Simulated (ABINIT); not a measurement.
Run report: SrAlSiH, berry calculation

SrAlSiH (P3m1, 4 atoms in the cell), computed with Kohn-Sham DFT of a periodic cell, LDA, PseudoDojo NC SR LDA v0.4 stringent, no spin polarisation (ABINIT 10.8.3).

The structure derives from a Materials Project entry. The geometry was changed: volume scaled by 0.96.

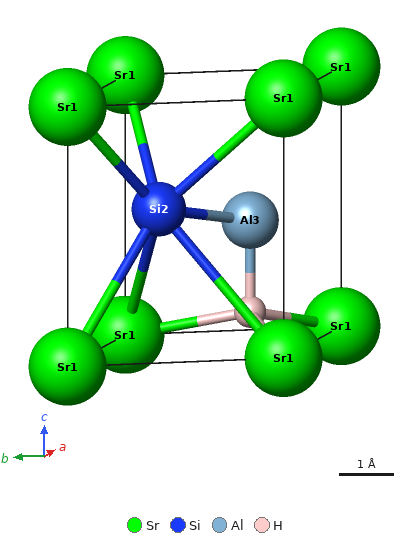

Figure 1. The structure (ball-and-stick view of the cell of the calculation, seen at an oblique angle; atoms are numbered from 1 in the order of the input).

## Summary

| quantity | value |
| --- | --- |
| outcome | converged |
| space group (tolerance 0.01 Å) | P3m1 (156) |
| electrons treated | 18 |
| free energy | −1130.4095 eV |
| Fermi energy of the self-consistent step | 5.938 eV |
| pressure | −1.42 GPa |
| largest force (length of the vector) | 0.149 eV/Å |
| hardware | 1 thread of Arm Neoverse V1, 24 GiB of memory available, shared host |
| wall time | 2.6 min |
| peak memory | 0.14 GiB |

Points of doubt noted for this run: cutoff too low for stress.

## Input
```
# Pseudopotentials
pp_dirpath "./"
pseudos "Sr.upf, Si.upf, Al.upf, H.upf"

# Structure
acell 7.884371599 7.8843715988 9.2552815919
rprim
     1.0000000000     0.0000000000     0.0000000000
    -0.5000000000     0.8660254038     0.0000000000
     0.0000000000     0.0000000000     1.0000000000
ntypat 4
znucl 38 14 13 1
natom 4
typat 1 2 3 4
chkprim 0
chksymtnons 0
tolsym 1.0e-6
xred
            0.0            0.0   0.0001850000
            1/3            2/3   0.5547350000
            2/3            1/3   0.4604260000
            2/3            1/3   0.1076540000

# Plane-wave basis
ecut 31.0

# k points
kptopt 3
ngkpt 5 5 4
nshiftk 1
shiftk 0.0 0.0 0.0
istwfk *1

# Exchange and correlation
ixc 7

# Bands and occupations
nband 9
occopt 1

# SCF cycle
nstep 80
diemac 6.0
tolvrs 1.0e-13

# Output
iomode 3
prteig 0
prtebands 0
prtwf 0
prtden 0

# Berry phase
berryopt -1
rfdir 1 1 1
```

Command:
```bash
abinit run.abi > log 2>&1
```

## Output
```
.Version 10.8.3 of ABINIT
 Symmetries : space group P3 m 1 (#156); Bravais hP (primitive hexag.)
================================================================================
 Values of the parameters that define the memory need of the present run
     intxc =       0    ionmov =       0      iscf =       7    lmnmax =       6
     lnmax =       6     mgfft =      48  mpssoang =       3    mqgrid =    3001
     natom =       4  nloc_mem =       1    nspden =       1   nspinor =       1
    nsppol =       1      nsym =       6    n1xccc =    2501    ntypat =       4
    occopt =       1   xclevel =       1
       mpw =        4132          nfft =       76800          nkpt =         100
================================================================================
================================================================================

--------------------------------------------------------------------------------
------------- Echo of variables that govern the present computation ------------
--------------------------------------------------------------------------------
 -outvars: echo values of preprocessed input variables --------
            acell      7.8843715990E+00  7.8843715988E+00  9.2552815919E+00 Bohr
              amu      8.76200000E+01  2.80855000E+01  2.69815390E+01
                       1.00794000E+00
         berryopt          -1
          chkprim           0
      chksymtnons           0
           diemac      6.00000000E+00
             ecut      3.10000000E+01 Hartree
                       outvar_i_n : Printing only first  50 k-points.
              ixc           7
                       outvar_i_n : Printing only first  50 k-points.
           kptopt           3
         kptrlatt        5    0    0      0    5    0      0    0    4
          kptrlen      3.70211264E+01
            natom           4
            nband           9
            ngfft          40      40      48
             nkpt         100
            nstep          80
             nsym           6
           ntypat           4
           prtden           0
        prtebands           0
           prteig           0
            prtwf           0
            rprim      1.0000000000E+00  0.0000000000E+00  0.0000000000E+00
                      -5.0000000000E-01  8.6602540380E-01  0.0000000000E+00
                       0.0000000000E+00  0.0000000000E+00  1.0000000000E+00
          spgroup         156
           tolsym      1.00000000E-06
           tolvrs      1.00000000E-13
            typat      1  2  3  4
                       outvars : Printing only first  50 k-points.
           xangst      0.0000000000E+00  0.0000000000E+00  9.0607155769E-04
                       3.5278484754E-11  2.4088379806E+00  2.7169167868E+00
                       2.0861148848E+00  1.2044189903E+00  2.2550210974E+00
                       2.0861148848E+00  1.2044189903E+00  5.2725528363E-01
            xcart      0.0000000000E+00  0.0000000000E+00  1.7122270945E-03
                       6.6666674322E-11  4.5520440650E+00  5.1342286339E+00
                       3.9421857995E+00  2.2760220325E+00  4.2613722822E+00
                       3.9421857995E+00  2.2760220325E+00  9.9636808449E-01
             xred      0.0000000000E+00  0.0000000000E+00  1.8500000000E-04
                       3.3333333333E-01  6.6666666667E-01  5.5473500000E-01
                       6.6666666667E-01  3.3333333333E-01  4.6042600000E-01
                       6.6666666667E-01  3.3333333333E-01  1.0765400000E-01
            znucl       38.00000   14.00000   13.00000    1.00000

================================================================================

 chkinp: Checking input parameters for consistency.

================================================================================
== DATASET  1 ==================================================================

--- !DatasetInfo
iteration_state: {dtset: 1, }
dimensions: {natom: 4, nkpt: 100, mband: 9, nsppol: 1, nspinor: 1, nspden: 1, mpw: 4132, }
cutoff_energies: {ecut:  31.0, pawecutdg:  -1.0, }
electrons: {nelect:   1.80000000E+01, charge:   0.00000000E+00, occopt:   1.00000000E+00, tsmear:   1.00000000E-02, }
meta: {optdriver: 0, ionmov: 0, optcell: 0, iscf: 7, paral_kgb: 0, }
...

 Exchange-correlation functional for the present dataset will be:
  LDA: Perdew-Wang 92 LSD fit to Ceperley-Alder data - ixc=7
  J.P.Perdew and Y.Wang, PRB 45, 13244 (1992)

 Real(R)+Recip(G) space primitive vectors, cartesian coordinates (Bohr,Bohr^-1):
 R(1)=  7.8843716  0.0000000  0.0000000  G(1)=  0.1268332  0.0732272  0.0000000
 R(2)= -3.9421858  6.8280661  0.0000000  G(2)=  0.0000000  0.1464544  0.0000000
 R(3)=  0.0000000  0.0000000  9.2552816  G(3)=  0.0000000  0.0000000  0.1080464
 Unit cell volume ucvol=  4.9825818E+02 bohr^3
 Angles (23,13,12)=  9.00000000E+01  9.00000000E+01  1.20000000E+02 degrees

 getcut: wavevector=  0.0000  0.0000  0.0000  ngfft=  40  40  48
         ecut(hartree)=     31.000   => boxcut(ratio)=   2.02417

--- Pseudopotential description ------------------------------------------------
- pspini: atom type   1  psp file is ./Sr.upf
  38.00000  10.00000  180309                  znucl, zion, pspdat
12 -1012 2 -1 1812                            pspcod,pspxc,lmax,lloc,mmax
     nproj     2     2     2

- pspini: atom type   2  psp file is ./Si.upf
  14.00000   4.00000  180309                  znucl, zion, pspdat
12 -1012 2 -1 1510                            pspcod,pspxc,lmax,lloc,mmax
     nproj     2     2     2

- pspini: atom type   3  psp file is ./Al.upf
  13.00000   3.00000  180309                  znucl, zion, pspdat
12 -1012 2 -1 1854                            pspcod,pspxc,lmax,lloc,mmax
     nproj     2     2     2

- pspini: atom type   4  psp file is ./H.upf
   1.00000   1.00000  180309                  znucl, zion, pspdat
12 -1012 1 -1 1180                            pspcod,pspxc,lmax,lloc,mmax
     nproj     2     1     0

   3.56751132E+02                                ecore*ucvol(ha*bohr**3)
--------------------------------------------------------------------------------

  initberry: for direction 1, nkstr =   5, nstr =     20
  initberry: for direction 2, nkstr =   5, nstr =     20
  initberry: for direction 3, nkstr =   4, nstr =     25

================================================================================

--- !BeginCycle
iteration_state: {dtset: 1, }
solver: {iscf: 7, nstep: 80, nline: 4, wfoptalg: 0, }
tolerances: {tolvrs: 1.00E-13, }
...

     iter   Etot(hartree)      deltaE(h)  residm     vres2
 ETOT  1  -41.502756492970    -4.150E+01 4.156E-02 9.593E+01
 ETOT  2  -41.540866996056    -3.811E-02 4.956E-04 6.375E+00
 ETOT  3  -41.541770058564    -9.031E-04 8.468E-05 5.349E-02
 ETOT  4  -41.541782165707    -1.211E-05 3.110E-06 8.924E-03
 ETOT  5  -41.541783425658    -1.260E-06 3.377E-07 5.793E-04
 ETOT  6  -41.541783514525    -8.887E-08 2.371E-08 1.777E-05
 ETOT  7  -41.541783517788    -3.263E-09 2.340E-09 1.615E-06
 ETOT  8  -41.541783518066    -2.782E-10 1.464E-10 2.331E-08
 ETOT  9  -41.541783518077    -1.033E-11 1.461E-11 3.400E-09
 ETOT 10  -41.541783518078    -1.464E-12 1.068E-12 2.108E-10
 ETOT 11  -41.541783518079    -3.837E-13 9.758E-14 2.804E-12
 ETOT 12  -41.541783518078     3.695E-13 7.645E-15 6.866E-13
 ETOT 13  -41.541783518079    -3.197E-13 6.460E-16 2.794E-15

 At SCF step   13       vres2   =  2.79E-15 < tolvrs=  1.00E-13 =>converged.

 Computing the polarization (Berry phase) for reciprocal vector:
  0.20000  0.00000  0.00000 (in reduced coordinates)
  0.02537  0.01465  0.00000 (in cartesian coordinates - atomic units)
 Number of strings:    20
 Number of k points in string:    5

 Summary of the results
 Electronic Berry phase    -9.956256838E-04
            Ionic phase    -1.110223025E-16
            Total phase    -9.956256838E-04
    Remapping in [-1,1]    -9.956256838E-04

           Polarization    -1.364392646E-05 (a.u. of charge)/bohr^2
           Polarization    -7.806340638E-04 C/m^2

 Computing the polarization (Berry phase) for reciprocal vector:
  0.00000  0.20000  0.00000 (in reduced coordinates)
  0.00000  0.02929  0.00000 (in cartesian coordinates - atomic units)
 Number of strings:    20
 Number of k points in string:    5

 Summary of the results
 Electronic Berry phase     9.956271319E-04
            Ionic phase    -1.665334537E-16
            Total phase     9.956271319E-04
    Remapping in [-1,1]     9.956271319E-04

           Polarization     1.364394630E-05 (a.u. of charge)/bohr^2
           Polarization     7.806351992E-04 C/m^2

 Computing the polarization (Berry phase) for reciprocal vector:
  0.00000  0.00000  0.25000 (in reduced coordinates)
  0.00000  0.00000  0.02701 (in cartesian coordinates - atomic units)
 Number of strings:    25
 Number of k points in string:    4

 Summary of the results
 Electronic Berry phase    -6.008034399E-01
            Ionic phase    -2.902780000E-01
            Total phase    -8.910814399E-01
    Remapping in [-1,1]    -8.910814399E-01

           Polarization    -1.655208076E-02 (a.u. of charge)/bohr^2
           Polarization    -9.470234323E-01 C/m^2

 Polarization in cartesian coordinates (a.u.):
 (the sum of the electronic and ionic Berry phase has been folded into [-1, 1])
     Electronic berry phase:       -0.236319853E-04   0.136439463E-04  -0.111600877E-01
     Ionic:                        -0.439200560E-18  -0.228215305E-17  -0.539199301E-02
     Total:                        -0.236319853E-04   0.136439463E-04  -0.165520808E-01

 Polarization in cartesian coordinates (C/m^2):
 (the sum of the electronic and ionic Berry phase has been folded into [-1, 1])
     Electronic berry phase:       -0.135209852E-02   0.780635199E-03  -0.638521812E+00
     Ionic:                        -0.251287574E-16  -0.130572854E-15  -0.308501620E+00
     Total:                        -0.135209852E-02   0.780635199E-03  -0.947023432E+00

 Cartesian components of stress tensor (hartree/bohr^3)
  sigma(1 1)=  3.66196363E-05  sigma(3 2)=  0.00000000E+00
  sigma(2 2)=  3.66196364E-05  sigma(3 1)=  0.00000000E+00
  sigma(3 3)=  7.15988476E-05  sigma(2 1)= -2.15816172E-14

--- !ResultsGS
iteration_state: {dtset: 1, }
comment   : Summary of ground state results
lattice_vectors:
- [  7.8843716,   0.0000000,   0.0000000, ]
- [ -3.9421858,   6.8280661,   0.0000000, ]
- [  0.0000000,   0.0000000,   9.2552816, ]
lattice_lengths: [   7.88437,    7.88437,    9.25528, ]
lattice_angles: [ 90.000,  90.000, 120.000, ] # degrees, (23, 13, 12)
lattice_volume:   4.9825818E+02
convergence: {deltae: -3.197E-13, res2:  2.794E-15, residm:  6.460E-16, diffor: null, }
etotal    :  -4.15417835E+01
entropy   :   0.00000000E+00
fermie    :   2.18215511E-01
cartesian_stress_tensor: # hartree/bohr^3
- [  3.66196363E-05,  -2.15816172E-14,   0.00000000E+00, ]
- [ -2.15816172E-14,   3.66196364E-05,   0.00000000E+00, ]
- [  0.00000000E+00,   0.00000000E+00,   7.15988476E-05, ]
pressure_GPa:  -1.4204E+00
xred      :
- [  0.0000E+00,   0.0000E+00,   1.8500E-04, Sr]
- [  3.3333E-01,   6.6667E-01,   5.5473E-01, Si]
- [  6.6667E-01,   3.3333E-01,   4.6043E-01, Al]
- [  6.6667E-01,   3.3333E-01,   1.0765E-01,  H]
cartesian_forces: # hartree/bohr
- [  2.13447989E-29,  -3.69702762E-29,   6.13282269E-04, ]
- [ -2.98827185E-29,   5.17583867E-29,   7.37653691E-05, ]
- [  4.69585576E-29,  -8.13346077E-29,   2.20479660E-03, ]
- [ -3.84206381E-29,   6.65464972E-29,  -2.89184424E-03, ]
force_length_stats: {min:   7.37653691E-05, max:   2.89184424E-03, mean:   1.44592212E-03, }
...

 Integrated electronic density in atomic spheres:
 ------------------------------------------------
 Atom  Sphere_radius  Integrated_density
    1        2.00000          6.74336831
    2        2.00000          1.77906799
    3        2.00000          0.95668916
    4        2.00000          1.38452730
================================================================================

 ----iterations are completed or convergence reached----

 Mean square residual over all n,k,spin=   38.156E-19; max=  64.600E-17
 reduced coordinates (array xred) for    4 atoms
       0.000000000000      0.000000000000      0.000185000000
       0.333333333333      0.666666666667      0.554735000000
       0.666666666667      0.333333333333      0.460426000000
       0.666666666667      0.333333333333      0.107654000000
 rms dE/dt=  9.8550E-03; max dE/dt=  2.6765E-02; dE/dt below (all hartree)
    1       0.000000000000      0.000000000000     -0.005676101272
    2       0.000000000000     -0.000000000000     -0.000682720444
    3      -0.000000000000      0.000000000000     -0.020406014557
    4       0.000000000000     -0.000000000000      0.026764831550

 cartesian coordinates (angstrom) at end:
    1      0.00000000000000     0.00000000000000     0.00090607155769
    2      0.00000000003528     2.40883798061125     2.71691678677315
    3      2.08611488484322     1.20441899030562     2.25502109740113
    4      2.08611488484322     1.20441899030562     0.52725528362782

 cartesian forces (hartree/bohr) at end:
    1      0.00000000000000    -0.00000000000000     0.00061328226864
    2     -0.00000000000000     0.00000000000000     0.00007376536909
    3      0.00000000000000    -0.00000000000000     0.00220479659900
    4     -0.00000000000000     0.00000000000000    -0.00289184423673
 frms,max,avg= 1.0647945E-03 2.8918442E-03   0.000E+00  0.000E+00  1.276E-10 h/b

 cartesian forces (eV/Angstrom) at end:
    1      0.00000000000000    -0.00000000000000     0.03153624222118
    2     -0.00000000000000     0.00000000000000     0.00379316778948
    3      0.00000000000000    -0.00000000000000     0.11337519956231
    4     -0.00000000000000     0.00000000000000    -0.14870460957297
 frms,max,avg= 5.4753934E-02 1.4870461E-01   0.000E+00  0.000E+00  6.561E-09 e/A
 length scales=  7.884371599000  7.884371598800  9.255281591900 bohr
              =  4.172229769651  4.172229769545  4.897684095601 angstroms
 Fermi (or HOMO) energy (hartree) =   0.21822   Average Vxc (hartree)=  -0.35321
 Eigenvalues (hartree) for nkpt= 100  k points:
 kpt#   1, nband=  9, wtk=  0.01000, kpt=  0.0000  0.0000  0.0000 (reduced coord)
  -1.06625   -0.41069   -0.40363   -0.40363   -0.13257    0.05505    0.16342    0.19271
   0.19271
 prteigrs : prtvol=0 or 1, do not print more k-points.

--- !EnergyTerms
iteration_state     : {dtset: 1, }
comment             : Components of total free energy in Hartree
kinetic             :  1.21387270739176E+01
hartree             :  6.20038078162967E+00
xc                  : -1.13681126277688E+01
Ewald energy        : -3.02124877475678E+01
psp_core            :  7.15996536844872E-01
local_psp           : -2.52067525698284E+01
non_local_psp       :  6.19046503469438E+00
total_energy        : -4.15417835180785E+01
total_energy_eV     : -1.13040951665736E+03
band_energy         : -3.84820087811366E+00
...

 Cartesian components of stress tensor (hartree/bohr^3)
  sigma(1 1)=  3.66196363E-05  sigma(3 2)=  0.00000000E+00
  sigma(2 2)=  3.66196364E-05  sigma(3 1)=  0.00000000E+00
  sigma(3 3)=  7.15988476E-05  sigma(2 1)= -2.15816172E-14

-Cartesian components of stress tensor (GPa)         [Pressure= -1.4204E+00 GPa]
- sigma(1 1)=  1.07738690E+00  sigma(3 2)=  0.00000000E+00
- sigma(2 2)=  1.07738690E+00  sigma(3 1)=  0.00000000E+00
- sigma(3 3)=  2.10651082E+00  sigma(2 1)= -6.34953100E-10

== END DATASET(S) ==============================================================
================================================================================

 -outvars: echo values of variables after computation  --------
            acell      7.8843715990E+00  7.8843715988E+00  9.2552815919E+00 Bohr
           etotal     -4.1541783518E+01
            fcart      2.1344798927E-29 -3.6970276220E-29  6.1328226864E-04
                      -2.9882718498E-29  5.1758386708E-29  7.3765369093E-05
                       4.6958557640E-29 -8.1334607683E-29  2.2047965990E-03
                      -3.8420638069E-29  6.6546497195E-29 -2.8918442367E-03
            rprim      1.0000000000E+00  0.0000000000E+00  0.0000000000E+00
                      -5.0000000000E-01  8.6602540380E-01  0.0000000000E+00
                       0.0000000000E+00  0.0000000000E+00  1.0000000000E+00
           strten      3.6619636349E-05  3.6619636371E-05  7.1598847628E-05
                       0.0000000000E+00  0.0000000000E+00 -2.1581617210E-14
           xangst      0.0000000000E+00  0.0000000000E+00  9.0607155769E-04
                       3.5278484754E-11  2.4088379806E+00  2.7169167868E+00
                       2.0861148848E+00  1.2044189903E+00  2.2550210974E+00
                       2.0861148848E+00  1.2044189903E+00  5.2725528363E-01
             xred      0.0000000000E+00  0.0000000000E+00  1.8500000000E-04
                       3.3333333333E-01  6.6666666667E-01  5.5473500000E-01
                       6.6666666667E-01  3.3333333333E-01  4.6042600000E-01
                       6.6666666667E-01  3.3333333333E-01  1.0765400000E-01
 Calculation completed.
```

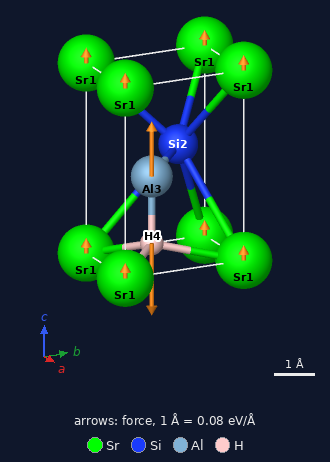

Figure 2. Forces on the atoms as orange arrows (ball-and-stick view of the cell of the calculation, seen slightly off an axis; atoms are numbered from 1 in the order of the input); the smallest are left out. The largest act on H4 (0.15 eV/Å); Al3 (0.11 eV/Å). The geometry is not a stationary point of this energy.
